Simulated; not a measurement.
Structure data:

```yaml
crystal:
  lattice:
    - [5.65534, 0.00000, 0.00000]
    - [-2.82767, 4.89766, 0.00000]
    - [0.00000, 0.00000, 6.81413]
  atoms:
    - { symbol: Ba, position: [0.00000, 0.00000, 0.00000] }
    - { symbol: Ti, position: [0.00000, 0.00000, 0.51400] }
    - { symbol: O, position: [0.83670, 0.67340, 0.65490] }
    - { symbol: O, position: [0.83670, 0.16330, 0.65490] }
    - { symbol: O, position: [0.32660, 0.16330, 0.65490] }
    - { symbol: Ba, position: [0.66667, 0.33333, 0.33333] }
    - { symbol: Ti, position: [0.66667, 0.33333, 0.84733] }
    - { symbol: O, position: [0.50337, 0.00673, 0.98823] }
    - { symbol: O, position: [0.50337, 0.49663, 0.98823] }
    - { symbol: O, position: [0.99327, 0.49663, 0.98823] }
    - { symbol: Ba, position: [0.33333, 0.66667, 0.66667] }
    - { symbol: Ti, position: [0.33333, 0.66667, 0.18067] }
    - { symbol: O, position: [0.17003, 0.34007, 0.32157] }
    - { symbol: O, position: [0.17003, 0.82997, 0.32157] }
    - { symbol: O, position: [0.65993, 0.82997, 0.32157] }
```

**Summarise the structure in words.**

The material is BaTiO$_{3}$. The structure has R3m (No. 160) symmetry and a rhombohedral (trigonal R) lattice. The cell has 15 atoms, namely 3 Ba, 3 Ti, 9 O. The polyhedra are TiO6 octahedra; they share corners. Each Ba is bonded to twelve O in a cuboctahedral arrangement at 2.75 to 2.84 Å. Around each Ti lie six O in a distorted octahedral arrangement at 1.87 to 2.12 Å. O bonds to four Ba and two Ti in a distorted octahedral arrangement (2.75 to 2.84 Å to Ba, 1.87 to 2.12 Å to Ti). The bonds build a three-dimensional framework.

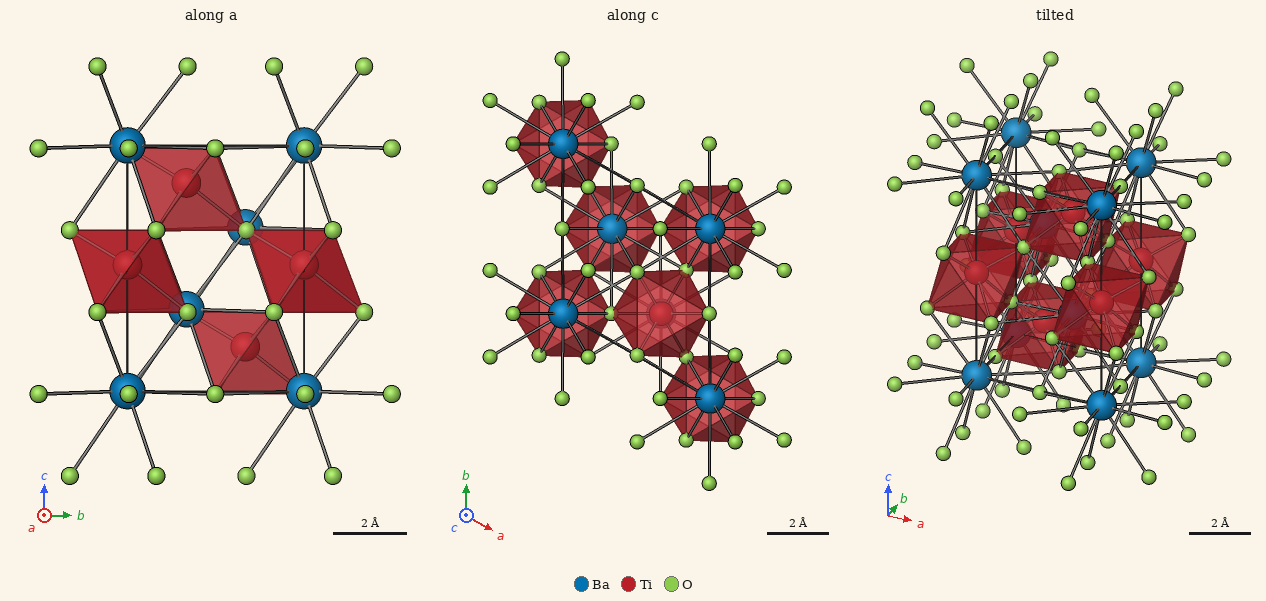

The crystal in a polyhedral representation, seen along the a axis, along the c axis and slightly off an axis. The outline marks the conventional unit cell. Some neighbours outside the box are added. Colours: barium blue, titanium red, oxygen green.

Its origin is a structure as deposited in the Crystallography Open Database. The cell was then strained or its atoms displaced on purpose. An electronic-structure calculation with the program was run on it.

At this level of theory the cell isn't at rest (compressed, at 9 GPa), so its distances can differ from those at equilibrium, the more so the softer the solid.

The run behind this (5 atoms in its input) took 61 s on 2 threads of Arm Neoverse V2, with a peak memory of 1.7 GiB. Launch command: `dft run input.yaml --threads 2 --pin off --max-ram 6144MiB --backend cpu --events-out ev --progress --plain --runs-dir out`. The host was shared with other jobs. The program was a development build.
